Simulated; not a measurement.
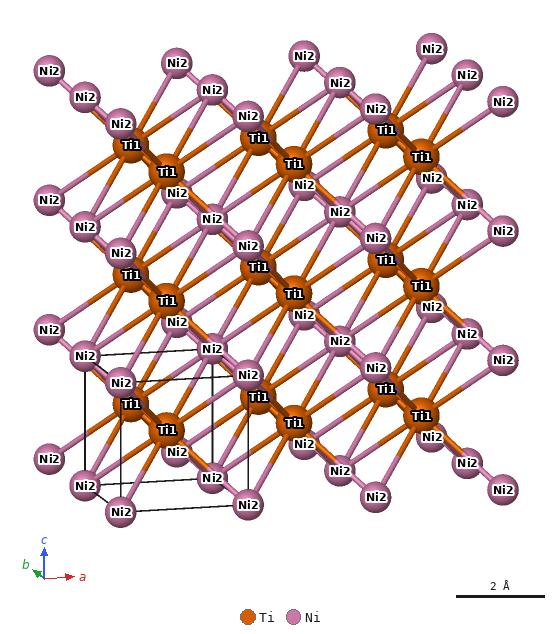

This is solid TiNi (built on the TiNi-type type). Style: ball-and-stick. Shown: the cell of the calculation, repeated 3 × 2 × 3 with one cell outlined, slightly off an axis.

All numbers below come from DFT PBE, scalar-relativistic, plane waves, PAW. Settings: plane-wave cutoff 420 eV; k-point mesh 12 × 12 × 12; occupations gaussian; smearing width 0.05 eV; collinear spin.

Now this is done to it. The cell is strained by +2.0 % along a and none across it (volume +2.0 %), the atoms keeping their fractional coordinates. No relaxation follows.

> What is the effect?

The energy rises by 1.8 meV per atom. The pressure goes from 0.1 to −3.0 GPa. The principal stresses (compression positive) are −2.2 GPa along a and −3.3 GPa across it. All forces vanish by symmetry. Among the bonded contacts that change: Ni–Ti 2.607 → 2.624 Å. The space group (tolerance 0.01 Å) goes from Pm-3m (No. 221) to P4/mmm (No. 123).

The changed structure in the same view:

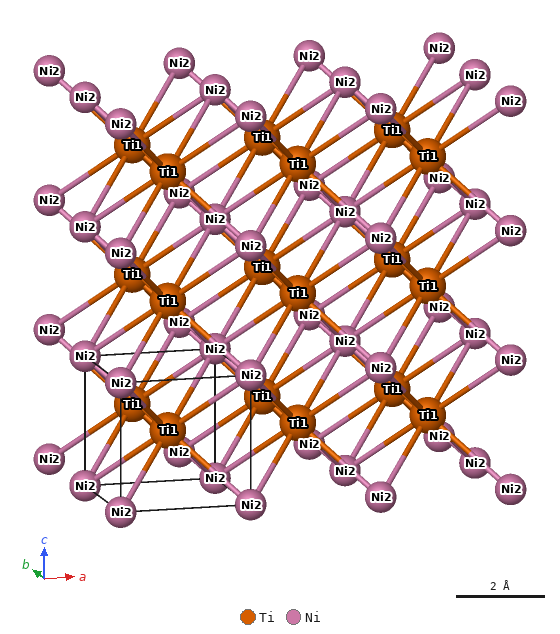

Run times: of two timed runs behind this (PBE single point; inputs of 2 atoms), the shorter took 6.6 s of wall time and the longer 19 s, on 4 threads of Arm Neoverse V1. Launch command: `dft run input.yaml --threads 4 --pin off --max-ram 7168MiB --backend cpu --events-out ev --progress --plain --runs-dir out`. The hosts were shared, and the program was a development build.
